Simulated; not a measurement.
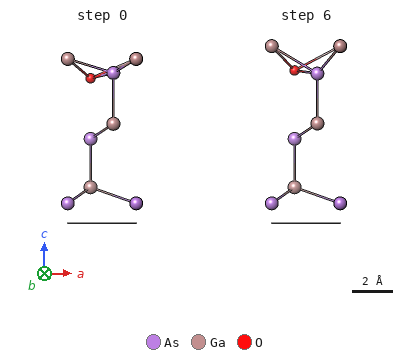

The structure of a slab of composition Ga3As3O (cut from the F-43m phase) before (left) and after (right) a constrained relaxation, at one scale.

The picture is a ball-and-stick view of the 1 × 2 repeat of the cell, outlined in the plane, without the vacuum, seen along the b axis.

Case: O put at a hollow As-As-As site. The slab is the (1 1 1) face of GaAs with O on it. 3 atoms are held fixed.

Theory: DFT PBEsol, scalar-relativistic, plane waves, PAW.

The input:
```yaml
crystal:
  lattice:
    - [4.0010046535, 0.0, 0.0]
    - [-2.0005023268, 3.4649716706, 0.0]
    - [0.0, 0.0, 26.3503148947]
  atoms:
    - { symbol: As, position: [0.0, 0.0, 0.3225767903] }
    - { symbol: Ga, position: [0.3333333333, 0.6666666667, 0.3535707901] }
    - { symbol: As, position: [0.3333333333, 0.6666666667, 0.4465527895] }
    - { symbol: Ga, position: [0.6666666667, 0.3333333333, 0.4755227791] }
    - { symbol: As, position: [0.6666666667, 0.3333333333, 0.5731777124] }
    - { symbol: Ga, position: [0.0, 0.0, 0.600133148] }
    - { symbol: O, position: [0.3333333333, 0.6666666667, 0.5629419416], spin: 2.0 }
basis:
  ecutwfc: 420
kpoints:
  mp_grid: { grid: [9, 9, 1] }
hamiltonian:
  xc: pbesol
scf:
  occupations: { method: gaussian, width: 0.05 }
output:
  forces: true
  eigenvalues: true
  populations: true
magnetization:
  spin_polarized: true
relax:
  adjacent_minimum: "off"
  f_tol: 0.03
  max_steps: 70
  constraints: [{ sites: [0, 1, 2] }]
efield:
  axis: 3
  dipole_correction: true
  ramp_width: 0.04
```

Launched with:
```bash
dft run input.yaml --threads 2 --pin off --max-ram 5120MiB --backend cpu --events-out ev --progress --plain --runs-dir out
```

### Summarise the run.

The largest move is that of Ga6, 0.64 Å along the normal (+c). By element the largest moves are Ga 0.64 Å, O 0.40 Å, As 0.03 Å. The cell doesn't change. Among the contacts that change: As5–Ga6 2.417 → 2.694 Å, Ga6–O7 2.509 → 2.616 Å, Ga4–As5 2.573 → 2.526 Å, As5–O7 2.326 → 2.315 Å. Among the angles between lasting bonds that change: As5–Ga6–As5 111.7° → 95.9°. After 5 accepted moves (6 points after the start) the energy has fallen by 0.204 eV per cell of the calculation. Largest force component left free by the constraints: 0.83 eV/Å at the start, 0.0025 eV/Å at the end. The line search rejected the trial step at point 5 of the run, counted from 0. The program noted that the starting moments weren't kept. The run took 5 min on 2 threads of Arm Neoverse V2 (shared host), peak memory 0.84 GiB.

Limits of the set-up: the periodic images lie only 4.0 Å apart, so the values are limited by the cell's size.
